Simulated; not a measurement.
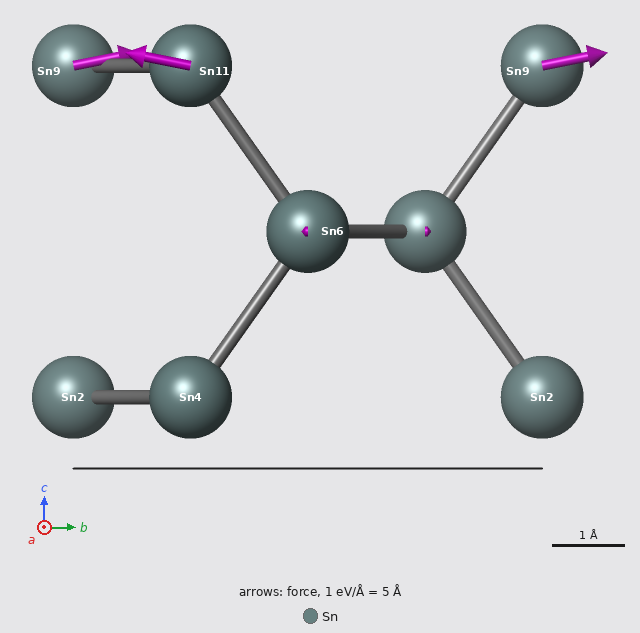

Starting geometry of a slab of composition Sn (cut from the Fd-3m phase) with the computed forces as purple arrows. A ball-and-stick model of the cell of the calculation, outlined in the plane, without the vacuum, seen along the a axis.

Case: clean slab, lower planes held. The slab is the (1 1 0) face of Sn. 4 atoms are held fixed.

Method: DFT PBE+D3(BJ), scalar-relativistic, plane waves, PAW. Settings: plane-wave cutoff 420 eV; k-point mesh 2 × 3 × 1; occupations gaussian; smearing width 0.1 eV; no spin polarisation; dipole correction; atoms relaxed in a fixed cell; force threshold 0.03 eV/Å; at most 70 steps.

Question: What follows when this structure is relaxed?

Answer: It isn't relaxed: the largest force vector, on Sn atoms, is 0.19 eV/Å. The final displacements follow the starting forces only in part (cosine between the two patterns 0.71). The energy falls by 10.0 meV per cell of the calculation in 2 accepted moves (3 points after the start). The largest force component left free by the constraints goes from 0.18 to 0.0057 eV/Å. 1 step only repeated the SCF at the same geometry. The largest moves, 0.030 Å, are those of Sn atoms. The cell stays as it was. Among the contacts that change: Sn–Sn 2.846 → 2.822 Å, Sn–Sn 2.846 → 2.856 Å. Cost: 25 s on 4 threads of Intel(R) Xeon(R) 6975P-C (Granite Rapids) (shared host), peak memory 2.1 GiB.
